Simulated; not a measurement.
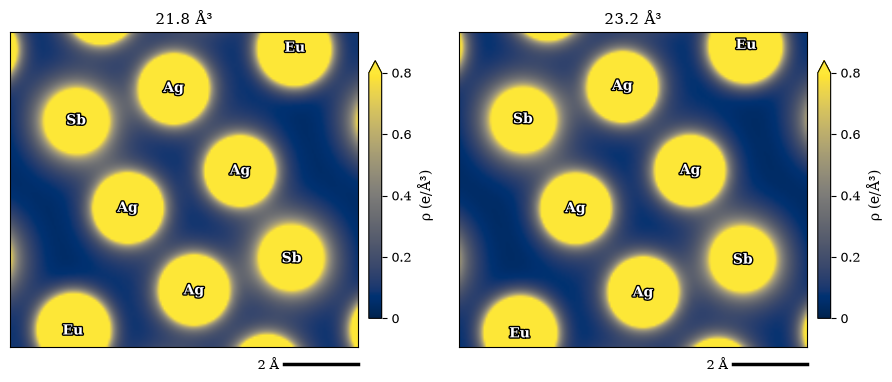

EuAg4Sb2. The valence pseudo-density of cells scaled evenly to different volumes (given per atom above each panel), on the (101̄) plane of each (indices in the axes of the cell below), at one length scale and on one colour scale.

No Hubbard U on the f states and no spin–orbit coupling; spin-polarised.

Computed with Kohn-Sham DFT of a periodic cell, PBEsol, built-in PAW.

Core electrons are frozen (PAW), and the valence fields are smoothed inside the atomic spheres.

The largest cell:

```cif
data_structure
_symmetry_space_group_name_H-M 'P 1'
_symmetry_Int_Tables_number 1
_cell_length_a 4.7552
_cell_length_b 8.7272
_cell_length_c 4.7552
_cell_angle_alpha 105.809
_cell_angle_beta 60.000
_cell_angle_gamma 105.809
_cell_volume 162.22
loop_
_atom_site_label
_atom_site_type_symbol
_atom_site_fract_x
_atom_site_fract_y
_atom_site_fract_z
_atom_site_occupancy
Eu1 Eu 0.00000 0.00000 0.00000 1
Sb1 Sb 0.74366 0.23098 0.74366 1
Sb2 Sb 0.25634 0.76902 0.25634 1
Ag1 Ag 0.56589 0.69767 0.56589 1
Ag2 Ag 0.43411 0.30233 0.43411 1
Ag3 Ag 0.85804 0.57412 0.85804 1
Ag4 Ag 0.14196 0.42588 0.14196 1
```

| volume (Å³/atom) | Ag–Sb contact in the plane (Å) | ρ at its midpoint (e/Å³) | pressure (GPa) | largest moment (μB) | 
| --- | --- | --- | --- | --- |
| 21.81 | 2.752 | 0.337 | −0.1 | 6.77 | 
| 22.72 | 2.790 | ? | ? | ? | 
| 23.17 | 2.808 | 0.307 | −4.1 | 6.81 | 

Q: Estimate the missing row, and compare with the calculation.

A: Over the known rows ln ρ falls by 1.66 per Å of Ag–Sb distance (the line through the two), which gives 0.316 e/Å³ at 2.790 Å; the calculation gives 0.317 e/Å³. For the pressure, a straight line in volume between the neighbouring rows gives −2.8 GPa; the calculation gives −3.0. For the largest moment, a straight line in volume between the neighbouring rows gives 6.80 μB; the calculation gives 6.80.

Time and hardware: 3 timed runs behind this (PBEsol single point; inputs of 7 atoms) took 40 to 44 s of wall time each, on 4 threads of Arm Neoverse V2. Launch command: `dft run input.yaml --threads 4 --pin off --max-ram 11264MiB --backend cpu --events-out ev --progress --plain --runs-dir out`. The hosts were shared, and the program was a development build.
